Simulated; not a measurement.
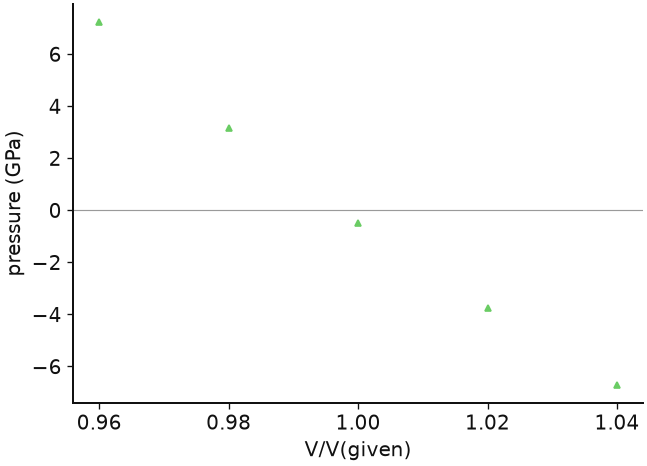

Figure. Pressure against V/V(given) for ZrRh, space group Pm-3m (No. 221).

V(given) is 17.69 Å³/atom.

The pressure falls from 7.2 GPa at V/V(given) 0.96 to −6.7 GPa at 1.04, and changes sign near 1.00. The volume at zero pressure from a fit of the pressures is 17.6 Å³/atom. The bulk modulus from that fit is 175 GPa.

Computed with an electronic-structure code: periodic Kohn-Sham DFT of a crystal at fixed atoms, scaled to the stated factor times the given cell; pressure positive in compression. Level: r2SCAN.

- method: frozen-core PAW
- relativity: scalar
- k mesh: 12×12×12
- occupations: Fermi–Dirac
- smearing width: 0.05 eV
- wave cutoff: 500 eV
- PAW set: soft_2

The given structure:
```cif
data_structure
_symmetry_space_group_name_H-M 'P 1'
_symmetry_Int_Tables_number 1
_cell_length_a 3.2827
_cell_length_b 3.2827
_cell_length_c 3.2827
_cell_angle_alpha 90.000
_cell_angle_beta 90.000
_cell_angle_gamma 90.000
_cell_volume 35.38
loop_
_atom_site_label
_atom_site_type_symbol
_atom_site_fract_x
_atom_site_fract_y
_atom_site_fract_z
_atom_site_occupancy
Zr1 Zr 0.50000 0.50000 0.50000 1
Rh1 Rh 0.00000 0.00000 0.00000 1
```

Caveats: PAW files made with PBE.

Cost: 5 timed runs behind this (inputs of 2 atoms) took 4.4 to 12 s of wall time each (median 5.1 s), on one thread (processor not recorded). The program was a development build.
